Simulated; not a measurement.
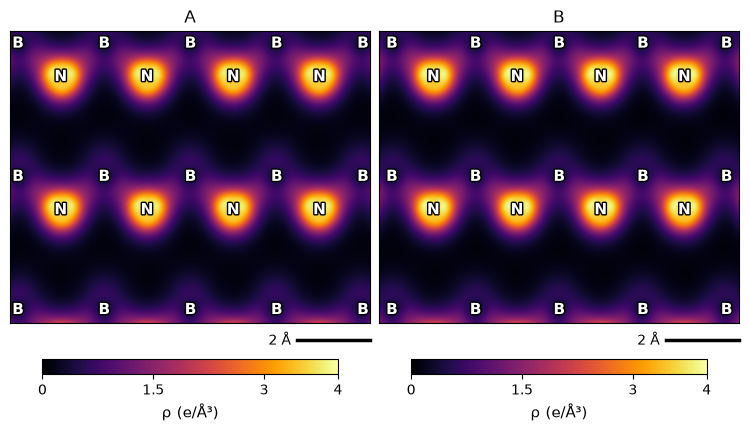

BN. The valence charge density (pseudo) of two cells that differ in size and shape, on the (11̄0) plane of each (indices in the axes of the calculation cell), at one length scale and on one colour scale: B has 5.8 Å³ an atom and A 5.5.

Level of theory: DFT PBE, scalar-relativistic, plane waves, PAW.

The density is the valence pseudo-density of a PAW calculation; it isn't the true density close to the nuclei.

The larger cell:

```
B N
1.0
    -0.18121    1.76986    1.81208
     1.81208   -0.18121    1.81208
     1.63087    1.58865    0.00000
B N
1 1
Direct
  0.00000 0.00000 0.00000
  0.75000 0.75000 0.75000
```

The smaller cell: a = 2.476 Å, b = 2.564 Å, c = 2.347 Å, α = 60.37°, β = 64.17°, γ = 62.15°.

Question: What changes from the larger cell to the smaller?

Answer: From the larger cell to the smaller, the shortest B–N contact goes from 1.45 to 1.48 Å, and the density at its midpoint from 1.8 to 1.7 e/Å³; the pressure goes from 29 to 36 GPa; the Kohn–Sham gap goes from 2.2 eV to 3.1 eV.

PAW datasets: the set soft_1.

Time and hardware: of two timed runs behind this (PBE single point; inputs of 2 atoms), the shorter needed 17 s of wall time and the longer 19 s, on one thread of Arm Neoverse N1. The hosts were shared, and the program was a development build.
